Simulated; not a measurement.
System: BN, space group F-43m (No. 216), 2 atoms in the cell.

```xyz
2
Lattice="0.0000 1.8123 1.8123 1.8123 0.0000 1.8123 1.8123 1.8123 0.0000" Properties=species:S:1:pos:R:3 pbc="T T T"
B     0.0000    0.0000    0.0000
N     2.7185    2.7185    2.7185
```

Computed with an electronic-structure code: DFT PBE, scalar-relativistic, plane waves, PAW, no spin polarisation, 12×12×12 k mesh, 420 eV cutoff.

What does the optical spectrum look like?

The smallest direct gap is 8.79 eV; Im ε reaches a twentieth of its peak at about 8.9 eV. The most prominent peaks of Im ε lie at 11.9 eV (18). All three diagonal components agree, so the response is isotropic. It doesn't absorb visible light: direct transitions start above 3.2 eV, in the ultraviolet.

Independent particles: no excitons or local fields.

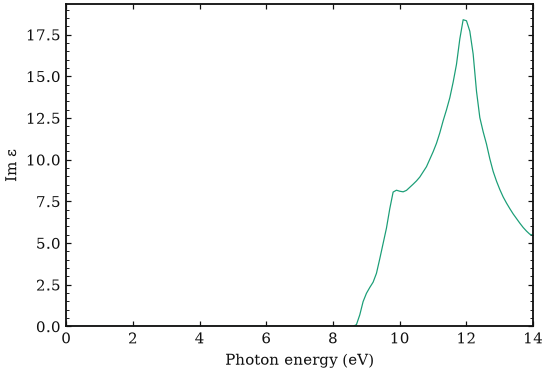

Imaginary part of the dielectric function from interband transitions, 18×18×18 mesh, 0.1 eV broadening.

Time and hardware: the PBE single point behind this (2 atoms in its input) took 11 s of wall time on one thread of Intel Xeon Platinum 8259CL (Skylake/Cascade Lake), with a peak memory of 0.63 GiB. The host was shared, and the program was a development build.
